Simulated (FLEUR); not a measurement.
## A series of single points on GaAs

System: GaAs (P6₃mc, 4 atoms in the cell).
Method: Kohn-Sham DFT of a periodic cell, SCAN, all-electron, no spin polarisation (FLEUR MaX-R8.1 (later development tree)).

The 5 runs differ only in the geometry, by an even scaling of the cell at fixed fractional positions. The structure derives from a Materials Project entry.

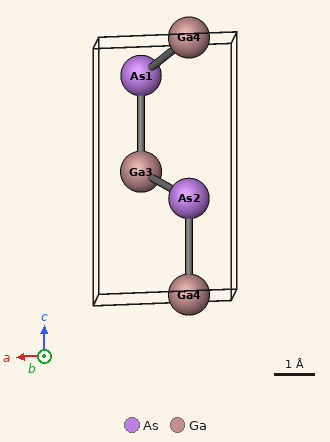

Figure 1. The structure of run 3 (ball-and-stick view of the cell of the calculation, seen at an oblique angle; atoms are numbered from 1 in the order of the input).

**Input of run 3**
```
<?xml version="1.0" encoding="UTF-8" standalone="no"?>
<fleurInput fleurInputVersion="0.39">
   <comment>
      GaAs                                                                                                
   </comment>
   <calculationSetup>
      <cutoffs Kmax="4.71" Gmax="14.6" GmaxXC="14.6" numbands="0"/>
      <scfLoop itmax="60" minDistance="0.00001" maxIterBroyd="15" imix="Anderson" alpha="0.05" precondParam="0.0" spinf="2.0" sdNocoIR="T"/>
      <coreElectrons ctail="F" frcor="F" kcrel="0" coretail_lmax="0"/>
      <xcFunctional name="LibXC" relativisticCorrections="F">
         <LibXCName exchange="mgga_x_scan" correlation="mgga_c_scan"/>
         <AuxGGA exchange="117" correlation="130"/>
      </xcFunctional>
      <magnetism jspins="1"/>
      <soc l_soc="F" theta="0.0" phi="0.0" spav="F"/>
      <expertModes spex="0" secvar="F"/>
      <geometryOptimization l_f="F" forcealpha="1.0" forcemix="BFGS" epsdisp="0.00001" epsforce="0.00001"/>
      <ldaU l_linMix="F" mixParam="0.05" spinf="1.0"/>
   </calculationSetup>
   <cell>
      <bzIntegration valenceElectrons="84.0" mode="hist" fermiSmearingEnergy="0.00183747">
         <kPointListSelection listName="default-1"/>
         <!-- k-points included here -->
         <xi:include xmlns:xi="http://www.w3.org/2001/XInclude" href="kpts.xml"> </xi:include>
      </bzIntegration>
      <!-- symmetry operations included here -->
      <xi:include xmlns:xi="http://www.w3.org/2001/XInclude" href="sym.xml"> </xi:include>
      <bulkLattice scale="1.0000000000">
         <bravaisMatrix>
            <row-1>    7.5467921914679321     0.0000000000000000     0.0000000000000000</row-1>
            <row-2>   -3.7733960957339661     6.5357137548517752     0.0000000000000000</row-2>
            <row-3>    0.0000000000000000     0.0000000000000000    12.4459425958111449</row-3>
         </bravaisMatrix>
      </bulkLattice>
   </cell>
   <atomSpecies>
      <species name="Arsenic (As)" element="As" atomicNumber="33">
         <mtSphere radius="2.08" gridPoints="707" logIncrement="0.017"/>
         <atomicCutoffs lmax="9" lnonsphr="7"/>
         <electronConfig flipSpins="F">
            <coreConfig>(1s1/2) (2s1/2) (2p1/2) (2p3/2) (3s1/2)</coreConfig>
            <valenceConfig>(3p1/2) (3p3/2) (4s1/2) (3d3/2) (3d5/2) (4p1/2) (4p3/2)</valenceConfig>
            <stateOccupation state="(4p1/2)" spinUp="0.500000" spinDown="0.500000"/>
            <stateOccupation state="(4p3/2)" spinUp="1.000000" spinDown="1.000000"/>
         </electronConfig>
         <energyParameters s="4" p="4" d="3" f="4"/>
         <lo type="SCLO" l="1" n="3" eDeriv="0"/>
         <lo type="SCLO" l="1" n="3" eDeriv="1"/>
         <lo type="HELO" l="2" n="4" eDeriv="0"/>
         <lo type="HELO" l="2" n="4" eDeriv="1"/>
         <lo type="SCLO" l="0" n="4" eDeriv="2"/>
         <lo type="SCLO" l="3" n="4" eDeriv="2"/>
      </species>
      <species name="Gallium (Ga)" element="Ga" atomicNumber="31">
         <mtSphere radius="2.08" gridPoints="707" logIncrement="0.017"/>
         <atomicCutoffs lmax="9" lnonsphr="7"/>
         <electronConfig flipSpins="F">
            <coreConfig>(1s1/2) (2s1/2) (2p1/2) (2p3/2)</coreConfig>
            <valenceConfig>(3s1/2) (3p1/2) (3p3/2) (4s1/2) (3d3/2) (3d5/2) (4p1/2) (4p3/2)</valenceConfig>
            <stateOccupation state="(4p1/2)" spinUp="0.166667" spinDown="0.166667"/>
            <stateOccupation state="(4p3/2)" spinUp="0.333333" spinDown="0.333333"/>
         </electronConfig>
         <energyParameters s="4" p="4" d="3" f="4"/>
         <lo type="SCLO" l="0" n="3" eDeriv="0"/>
         <lo type="SCLO" l="1" n="3" eDeriv="0"/>
         <lo type="SCLO" l="1" n="3" eDeriv="1"/>
         <lo type="HELO" l="2" n="4" eDeriv="0"/>
         <lo type="HELO" l="2" n="4" eDeriv="1"/>
         <lo type="SCLO" l="3" n="4" eDeriv="2"/>
      </species>
   </atomSpecies>
   <atomGroups>
      <atomGroup species="Arsenic (As)">
         <relPos label="                   1">-1.000/3.000 1.000/3.000 -.1259841000</relPos>
         <relPos label="                   2">1.000/3.000 -1.000/3.000 .3740159000</relPos>
         <force calculate="T" relaxXYZ="TTT"/>
      </atomGroup>
      <atomGroup species="Gallium (Ga)">
         <relPos label="                   3">-1.000/3.000 1.000/3.000 .4999841000</relPos>
         <relPos label="                   4">1.000/3.000 -1.000/3.000 -.0000159000</relPos>
         <force calculate="T" relaxXYZ="TTT"/>
      </atomGroup>
   </atomGroups>
   <output dos="F" band="F" slice="F">
      <checks vchk="F" cdinf="F"/>
      <bandDOS minEnergy="-.5*Htr" maxEnergy="0.5*Htr" sigma="0.015" storeEVData="T"/>
      <vacuumDOS vacdos="F" integ="F" star="F" nstars="0" locx1="0.0" locy1="0.0" locx2="0.0" locy2="0.0" nstm="0" tworkf="0.0"/>
      <unfoldingBand unfoldBand="F" supercellX="1" supercellY="1" supercellZ="1"/>
      <plotting iplot="0" polar="F">
         <plot TwoD="T" vec1="  1.0  0.0  0.0" vec2="  0.0  1.0  0.0" vec3="  0.0  0.0  1.0" zero="  0.0  0.0  0.0" file="plot"/>
      </plotting>
      <chargeDensitySlicing numkpt="0" minEigenval="0.0" maxEigenval="0.0" nnne="0" pallst="F"/>
      <specialOutput eonly="F"/>
      <moessbauerParams electricFieldGradient="T" isomerShift="T" coreHyperfine="T" valenceHyperfine="T"/>
      <magneticCircularDichroism mcd="F" energyLo="-10.0" energyUp="0.0"/>
   </output>
  <!-- We include the file relax.xml here to enable relaxations (see documentation) -->
  <xi:include xmlns:xi="http://www.w3.org/2001/XInclude" href="relax.xml"> <xi:fallback/> </xi:include>
</fleurInput>
```

Command:
```bash
inpgen -f crystal.txt -profile fastHighL; fleur_MPI
```

Run 2 has the same physical settings and fractional positions; its lattice vectors (Å) are:
```
   3.939616    0.000000    0.000000
  -1.969808    3.411808    0.000000
   0.000000    0.000000    6.497097
```

**Results, with one run withheld**

```tsv
run	volume per atom (Å³)	free energy per atom, from the lowest run given (meV)	gap on the mesh (eV)
1	21.377	16.99	1.10
2	21.832	?	?
3	22.742	0.00	0.73
4	23.652	9.61	0.42
5	24.106	19.37	0.28
```

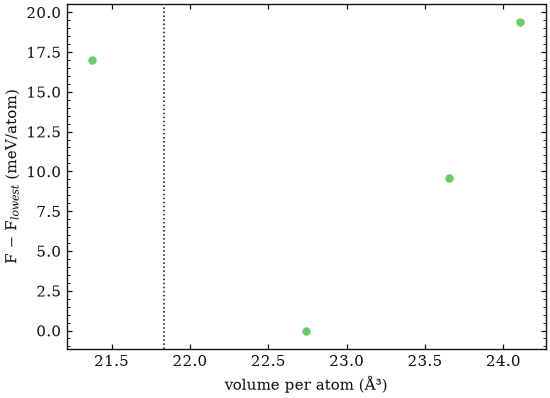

Figure 2. Free energy per atom of the runs given; the dotted line marks run 2.

Fit the runs given and predict run 2.

A quadratic polynomial in V^(−2/3) (the Birch–Murnaghan form), fitted to the 4 runs given, misses them by at most 0.05 meV per atom. With x = V^(−2/3) − 0.12390 Å⁻², it reads F = 0.77916 − 1605.1 x + 7.3191e+05 x² (meV per atom). At run 2 it gives 6.58 meV per atom, and the run itself gives 6.49. The fit has its minimum at 22.628 Å³ per atom, where V d²F/dV² gives 72 GPa. Cell shape and fractional positions are held, so this is the stiffness under even scaling; the relaxed bulk modulus wasn't computed. The gap on the mesh goes, without turning, from 1.10 eV in run 1 to 0.28 eV in run 5; run 2 has 1.05 eV. These are gaps of this functional on this mesh, which can miss the band edges; they aren't the measured gap.

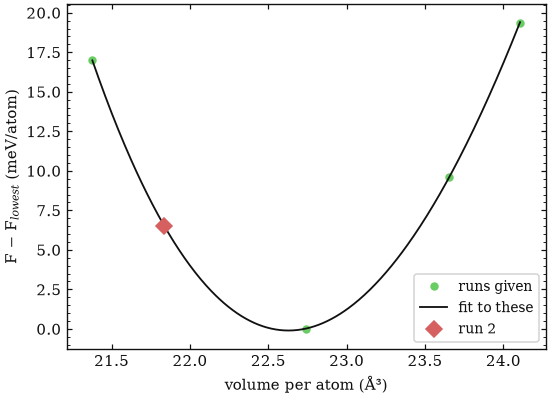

Figure 3. The fit and the withheld run.

**End of the output (run 2)**
```
[...]
The functional 'Perdew, Burke & Ernzerhof' is a correlation functional, it belongs to the 'GGA' family and is defined in the reference(s):
[1] J. P. Perdew, K. Burke, and M. Ernzerhof.,  Phys. Rev. Lett. 77, 3865 (1996)
[2] J. P. Perdew, K. Burke, and M. Ernzerhof.,  Phys. Rev. Lett. 78, 1396 (1997)
 Using same functional for VXC and EXC

 Iteration:    17   Distance:       0.00006126 me/bohr^3
The functional 'Hammer, Hansen, and Norskov' is an exchange functional, it belongs to the 'GGA' family and is defined in the reference(s):
[1] B. Hammer, L. B. Hansen, and J. K. Nørskov.,  Phys. Rev. B 59, 7413 (1999)
The functional 'Perdew, Burke & Ernzerhof' is a correlation functional, it belongs to the 'GGA' family and is defined in the reference(s):
[1] J. P. Perdew, K. Burke, and M. Ernzerhof.,  Phys. Rev. Lett. 77, 3865 (1996)
[2] J. P. Perdew, K. Burke, and M. Ernzerhof.,  Phys. Rev. Lett. 78, 1396 (1997)
 Using same functional for VXC and EXC

 Iteration:    18   Distance:       0.00003348 me/bohr^3
The functional 'Hammer, Hansen, and Norskov' is an exchange functional, it belongs to the 'GGA' family and is defined in the reference(s):
[1] B. Hammer, L. B. Hansen, and J. K. Nørskov.,  Phys. Rev. B 59, 7413 (1999)
The functional 'Perdew, Burke & Ernzerhof' is a correlation functional, it belongs to the 'GGA' family and is defined in the reference(s):
[1] J. P. Perdew, K. Burke, and M. Ernzerhof.,  Phys. Rev. Lett. 77, 3865 (1996)
[2] J. P. Perdew, K. Burke, and M. Ernzerhof.,  Phys. Rev. Lett. 78, 1396 (1997)
 Using same functional for VXC and EXC

 Iteration:    19   Distance:       0.00001239 me/bohr^3
The functional 'Hammer, Hansen, and Norskov' is an exchange functional, it belongs to the 'GGA' family and is defined in the reference(s):
[1] B. Hammer, L. B. Hansen, and J. K. Nørskov.,  Phys. Rev. B 59, 7413 (1999)
The functional 'Perdew, Burke & Ernzerhof' is a correlation functional, it belongs to the 'GGA' family and is defined in the reference(s):
[1] J. P. Perdew, K. Burke, and M. Ernzerhof.,  Phys. Rev. Lett. 77, 3865 (1996)
[2] J. P. Perdew, K. Burke, and M. Ernzerhof.,  Phys. Rev. Lett. 78, 1396 (1997)
 Using same functional for VXC and EXC

 Iteration:    20   Distance:       0.00000516 me/bohr^3

 ********************************************************************
 Run finished successfully
 Stop message:
   all done
 ********************************************************************
```

Cost: 5 timed runs behind this (SCAN equation of state; inputs of 4 atoms) took 16 to 20 min of wall time each (median 18 min), on one thread of Arm Neoverse V1. The hosts were shared, so the times are rough.
